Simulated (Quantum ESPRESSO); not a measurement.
## AlN: band-structure run

AlN (Fm-3m, 2 atoms in the cell), computed with Kohn-Sham DFT of a periodic cell, r2SCAN, SG15 PBE 1.2, no spin polarisation (Quantum ESPRESSO 7.5).

The structure derives from a Materials Project entry.

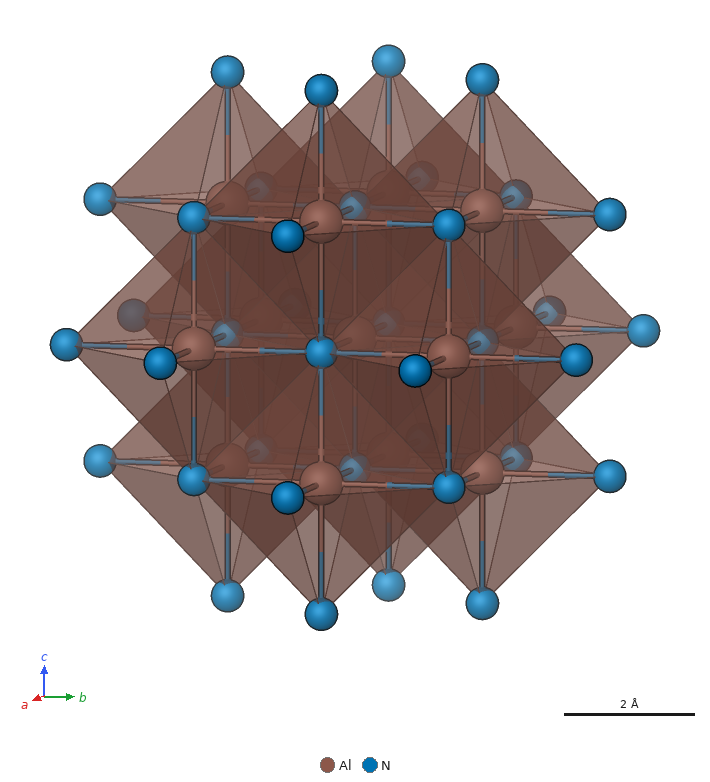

The structure as given in the input (polyhedral view of the cell 4 times as large as that of the calculation, set on its symmetry axes, seen slightly off an axis; polyhedra are completed across the faces of the cell). An atom can appear more than once, as a periodic image.

Input
```
&CONTROL
  calculation = 'scf'
  prefix = 'pwscf'
  outdir = './tmp'
  pseudo_dir = './pseudo'
  tprnfor = .true.
  tstress = .true.
  disk_io = 'low'
/
&SYSTEM
  ibrav = 0
  nat = 2
  ntyp = 2
  ecutwfc = 88
  nbnd = 14
  input_dft = 'r2scan'
  occupations = 'smearing'
  smearing = 'fd'
  degauss = 0.00367493
  nosym = .true.
/
&ELECTRONS
  conv_thr = 1d-08
  electron_maxstep = 120
  mixing_beta = 0.5
/
ATOMIC_SPECIES
Al    26.9815 Al_ONCV_PBE-1.2.upf
N     14.0070 N_ONCV_PBE-1.2.upf
CELL_PARAMETERS angstrom
   0.0000000000    2.0345180000    2.0345180000
   2.0345180000    0.0000000000    2.0345180000
   2.0345180000    2.0345180000    0.0000000000
ATOMIC_POSITIONS crystal
Al     0.5000000000    0.5000000000    0.5000000000
N      0.0000000000    0.0000000000    0.0000000000
K_POINTS automatic
8 8 8 0 0 0
```

File bands.in
```
&CONTROL
  calculation = 'bands'
  prefix = 'pwscf'
  outdir = './tmp'
  pseudo_dir = './pseudo'
  disk_io = 'low'
  verbosity = 'high'
/
&SYSTEM
  ibrav = 0
  nat = 2
  ntyp = 2
  ecutwfc = 88
  nbnd = 14
  input_dft = 'r2scan'
  occupations = 'smearing'
  smearing = 'fd'
  degauss = 0.00367493
  nosym = .true.
/
&ELECTRONS
  conv_thr = 1d-08
  electron_maxstep = 120
  mixing_beta = 0.5
  diago_full_acc = .true.
  startingwfc = 'random'
/
ATOMIC_SPECIES
Al    26.9815 Al_ONCV_PBE-1.2.upf
N     14.0070 N_ONCV_PBE-1.2.upf
CELL_PARAMETERS angstrom
   0.0000000000    2.0345180000    2.0345180000
   2.0345180000    0.0000000000    2.0345180000
   2.0345180000    2.0345180000    0.0000000000
ATOMIC_POSITIONS crystal
Al     0.5000000000    0.5000000000    0.5000000000
N      0.0000000000    0.0000000000    0.0000000000
K_POINTS crystal
60
 0.0000000000  0.0000000000  0.0000000000 1
 0.0625000000  0.0000000000  0.0625000000 1
 0.1250000000  0.0000000000  0.1250000000 1
 0.1875000000  0.0000000000  0.1875000000 1
 0.2500000000  0.0000000000  0.2500000000 1
 0.3125000000  0.0000000000  0.3125000000 1
 0.3750000000  0.0000000000  0.3750000000 1
 0.4375000000  0.0000000000  0.4375000000 1
 0.5000000000  0.0000000000  0.5000000000 1
 0.5000000000  0.0625000000  0.5625000000 1
 0.5000000000  0.1250000000  0.6250000000 1
 0.5000000000  0.1875000000  0.6875000000 1
 0.5000000000  0.2500000000  0.7500000000 1
 0.4375000000  0.3125000000  0.7500000000 1
 0.3750000000  0.3750000000  0.7500000000 1
 0.3375000000  0.3375000000  0.6750000000 1
 0.3000000000  0.3000000000  0.6000000000 1
 0.2625000000  0.2625000000  0.5250000000 1
 0.2250000000  0.2250000000  0.4500000000 1
 0.1875000000  0.1875000000  0.3750000000 1
 0.1500000000  0.1500000000  0.3000000000 1
 0.1125000000  0.1125000000  0.2250000000 1
 0.0750000000  0.0750000000  0.1500000000 1
 0.0375000000  0.0375000000  0.0750000000 1
 0.0000000000  0.0000000000  0.0000000000 1
 0.0625000000  0.0625000000  0.0625000000 1
 0.1250000000  0.1250000000  0.1250000000 1
 0.1875000000  0.1875000000  0.1875000000 1
 0.2500000000  0.2500000000  0.2500000000 1
 0.3125000000  0.3125000000  0.3125000000 1
 0.3750000000  0.3750000000  0.3750000000 1
 0.4375000000  0.4375000000  0.4375000000 1
 0.5000000000  0.5000000000  0.5000000000 1
 0.5250000000  0.4500000000  0.5250000000 1
 0.5500000000  0.4000000000  0.5500000000 1
 0.5750000000  0.3500000000  0.5750000000 1
 0.6000000000  0.3000000000  0.6000000000 1
 0.6250000000  0.2500000000  0.6250000000 1
 0.5833333333  0.2500000000  0.6666666667 1
 0.5416666667  0.2500000000  0.7083333333 1
 0.5000000000  0.2500000000  0.7500000000 1
 0.5000000000  0.2857142857  0.7142857143 1
 0.5000000000  0.3214285714  0.6785714286 1
 0.5000000000  0.3571428571  0.6428571429 1
 0.5000000000  0.3928571429  0.6071428571 1
 0.5000000000  0.4285714286  0.5714285714 1
 0.5000000000  0.4642857143  0.5357142857 1
 0.5000000000  0.5000000000  0.5000000000 1
 0.4821428571  0.4821428571  0.5357142857 1
 0.4642857143  0.4642857143  0.5714285714 1
 0.4464285714  0.4464285714  0.6071428571 1
 0.4285714286  0.4285714286  0.6428571429 1
 0.4107142857  0.4107142857  0.6785714286 1
 0.3928571429  0.3928571429  0.7142857143 1
 0.3750000000  0.3750000000  0.7500000000 1
 0.6250000000  0.2500000000  0.6250000000 1
 0.5937500000  0.1875000000  0.5937500000 1
 0.5625000000  0.1250000000  0.5625000000 1
 0.5312500000  0.0625000000  0.5312500000 1
 0.5000000000  0.0000000000  0.5000000000 1
```

Run on 2 threads of Intel Xeon (Granite Rapids), 192 GiB of memory available, shared host.

Launch command:
```bash
OMP_NUM_THREADS=1 mpirun -n 2 pw.x -nk 2 -in pw.in > pw.out
OMP_NUM_THREADS=1 mpirun -n 2 pw.x -nk 2 -in bands.in > bands.out
```

Log
```
This program is part of the open-source Quantum ESPRESSO suite
     for quantum simulation of materials; please cite
         "P. Giannozzi et al., J. Phys.:Condens. Matter 21 395502 (2009);
         "P. Giannozzi et al., J. Phys.:Condens. Matter 29 465901 (2017);
         "P. Giannozzi et al., J. Chem. Phys. 152 154105 (2020);
          URL
     in publications or presentations arising from this work. More details at

     IMPORTANT: XC functional enforced from input :
     Exchange-correlation= R2SCAN
                           (   0   0   0   0   0 497 498)
     Any further DFT definition will be discarded
     Please, verify this is what you really want

     K-points division:     npool     =       2
     Subspace diagonalization in iterative solution of the eigenvalue problem:
     a serial algorithm will be used

     G-vector sticks info
     --------------------
     sticks:   dense  smooth     PW     G-vecs:    dense   smooth      PW
     Sum         721     721    223                12627    12627    2229

     Using Slab Decomposition

     bravais-lattice index     =            0
     lattice parameter (alat)  =       5.4372  a.u.
     unit-cell volume          =     113.6609 (a.u.)^3
     number of atoms/cell      =            2
     number of atomic types    =            2
     number of electrons       =        16.00
     number of Kohn-Sham states=           14
     kinetic-energy cutoff     =      88.0000  Ry
     charge density cutoff     =     352.0000  Ry
     scf convergence threshold =      1.0E-08
     mixing beta               =       0.5000
     number of iterations used =            8  plain     mixing
     Exchange-correlation= R2SCAN
                           (   0   0   0   0   0 497 498)

     celldm(1)=   5.437201  celldm(2)=   0.000000  celldm(3)=   0.000000
     celldm(4)=   0.000000  celldm(5)=   0.000000  celldm(6)=   0.000000

     crystal axes: (cart. coord. in units of alat)
               a(1) = (   0.000000   0.707107   0.707107 )
               a(2) = (   0.707107   0.000000   0.707107 )
               a(3) = (   0.707107   0.707107   0.000000 )

     reciprocal axes: (cart. coord. in units 2 pi/alat)
               b(1) = ( -0.707107  0.707107  0.707107 )
               b(2) = (  0.707107 -0.707107  0.707107 )
               b(3) = (  0.707107  0.707107 -0.707107 )

     PseudoPot. # 1 for Al read from file:
     Al_ONCV_PBE-1.2.upf
     Pseudo is Norm-conserving, Zval = 11.0
     Generated using ONCVPSP code by D. R. Hamann
     Using radial grid of  602 points,  4 beta functions with:
                l(1) =   0
                l(2) =   0
                l(3) =   1
                l(4) =   1

     PseudoPot. # 2 for N  read from file:
     N_ONCV_PBE-1.2.upf
     Pseudo is Norm-conserving, Zval =  5.0
     Generated using ONCVPSP code by D. R. Hamann
     Using radial grid of  602 points,  4 beta functions with:
                l(1) =   0
                l(2) =   0
                l(3) =   1
                l(4) =   1

     atomic species   valence    mass     pseudopotential
     Al               11.00    26.98150     Al( 1.00)
     N                 5.00    14.00700     N ( 1.00)

     No symmetry found

   Cartesian axes

     site n.     atom                  positions (alat units)
         1        Al     tau(   1) = (   0.7071068   0.7071068   0.7071068  )
         2        N      tau(   2) = (   0.0000000   0.0000000   0.0000000  )

     number of k points=   260  Fermi-Dirac smearing, width (Ry)=  0.0037

     Number of k-points >= 100: set verbosity='high' to print them.

     Dense  grid:    12627 G-vectors     FFT dimensions: (  36,  36,  36)

     WARNING: libxc functional with ID  497 depends
      on external parameters: check the user_guide of
      QE if you need to modify them or to check their
      default values.

     WARNING: libxc functional with ID  498 depends
      on external parameters: check the user_guide of
      QE if you need to modify them or to check their
      default values.

     Initial potential from superposition of free atoms

     starting charge      15.9159, renormalised to      16.0000
     Starting wfcs are random

     Self-consistent Calculation

     iteration #  1     ecut=    88.00 Ry     beta= 0.50
     Davidson diagonalization with overlap
     ethr =  1.00E-02,  avg # of iterations =  7.9

     total energy              =    -158.48699595 Ry
     estimated scf accuracy    <      40.25548505 Ry

     iteration #  2     ecut=    88.00 Ry     beta= 0.50
     Davidson diagonalization with overlap
     ethr =  1.00E-02,  avg # of iterations =  1.0

     total energy              =    -158.59248658 Ry
     estimated scf accuracy    <       8.02152166 Ry

     iteration #  3     ecut=    88.00 Ry     beta= 0.50
     Davidson diagonalization with overlap
     ethr =  1.00E-02,  avg # of iterations =  1.0

     total energy              =    -158.59853659 Ry
     estimated scf accuracy    <       0.17642284 Ry

     iteration #  4     ecut=    88.00 Ry     beta= 0.50
     Davidson diagonalization with overlap
     ethr =  1.10E-03,  avg # of iterations =  1.0

     total energy              =    -158.59950371 Ry
     estimated scf accuracy    <       0.00165604 Ry

     iteration #  5     ecut=    88.00 Ry     beta= 0.50
     Davidson diagonalization with overlap
     ethr =  1.04E-05,  avg # of iterations =  2.9

     total energy              =    -158.59954393 Ry
     estimated scf accuracy    <       0.00004874 Ry

     iteration #  6     ecut=    88.00 Ry     beta= 0.50
     Davidson diagonalization with overlap
     ethr =  3.05E-07,  avg # of iterations =  2.4

     total energy              =    -158.59955100 Ry
     estimated scf accuracy    <       0.00001501 Ry

     iteration #  7     ecut=    88.00 Ry     beta= 0.50
     Davidson diagonalization with overlap
     ethr =  9.38E-08,  avg # of iterations =  1.0

     total energy              =    -158.59955092 Ry
     estimated scf accuracy    <       0.00000535 Ry

     iteration #  8     ecut=    88.00 Ry     beta= 0.50
     Davidson diagonalization with overlap
     ethr =  3.34E-08,  avg # of iterations =  1.0

     End of self-consistent calculation

     Number of k-points >= 100: set verbosity='high' to print the bands.

     the Fermi energy is    16.5025 ev

!    total energy              =    -158.59955105 Ry
     estimated scf accuracy    <          7.2E-09 Ry
     smearing contrib. (-TS)   =       0.00000000 Ry
     internal energy E=F+TS    =    -158.59955105 Ry

     The total energy is F=E-TS. E is the sum of the following terms:
     one-electron contribution =     -66.58145307 Ry
     hartree contribution      =      31.79829264 Ry
     xc contribution           =     -21.17324380 Ry
     ewald contribution        =    -102.64314682 Ry

     convergence has been achieved in   8 iterations

     Forces acting on atoms (cartesian axes, Ry/au):

     atom    1 type  1   force =     0.00000030   -0.00000008    0.00000057
     atom    2 type  2   force =    -0.00000030    0.00000008   -0.00000057

     Total force =     0.000001     Total SCF correction =     0.000001
     SCF correction compared to forces is large: reduce conv_thr to get better values

     Computing stress (Cartesian axis) and pressure

          total   stress  (Ry/bohr**3)                   (kbar)     P=      -53.05
  -0.00036060   0.00000000  -0.00000000          -53.05        0.00       -0.00
   0.00000000  -0.00036060   0.00000000            0.00      -53.05        0.00
  -0.00000000   0.00000000  -0.00036060           -0.00        0.00      -53.05

=------------------------------------------------------------------------------=
   JOB DONE.
=------------------------------------------------------------------------------=
```

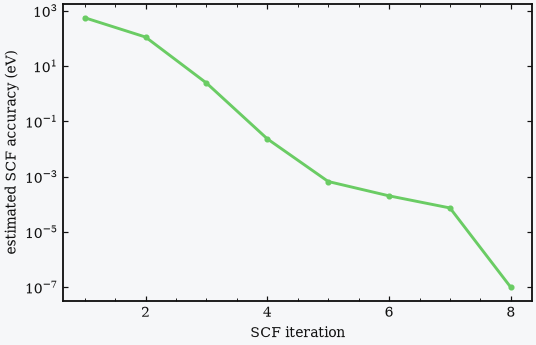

Convergence of the self-consistent field: estimated SCF accuracy against the iteration. The field takes 8 iterations in all.

Results in brief

| quantity | value |
| --- | --- |
| outcome | converged |
| space group (tolerance 0.01 Å) | Fm-3m (225) |
| electrons treated | 16 |
| free energy | −2157.8568 eV |
| Fermi energy | 16.502 eV |
| gap on the k-point mesh | 5.26 eV |
| gap on the band path | 5.26 eV |
| pressure | −5.30 GPa |
| largest force (length of the vector) | under 0.001 eV/Å |
| wall time | 97 s (CPU time 3.1 min) |
| peak memory | 0.2 GiB |

Notes

Further notes kept with the run: potentials made for another functional. Notes on the run: SCF correction compared to forces is large. Points of doubt noted for this run: potentials made for another functional. The cell is under a tension of 5.3 GPa at this level, so it is not at its equilibrium volume.
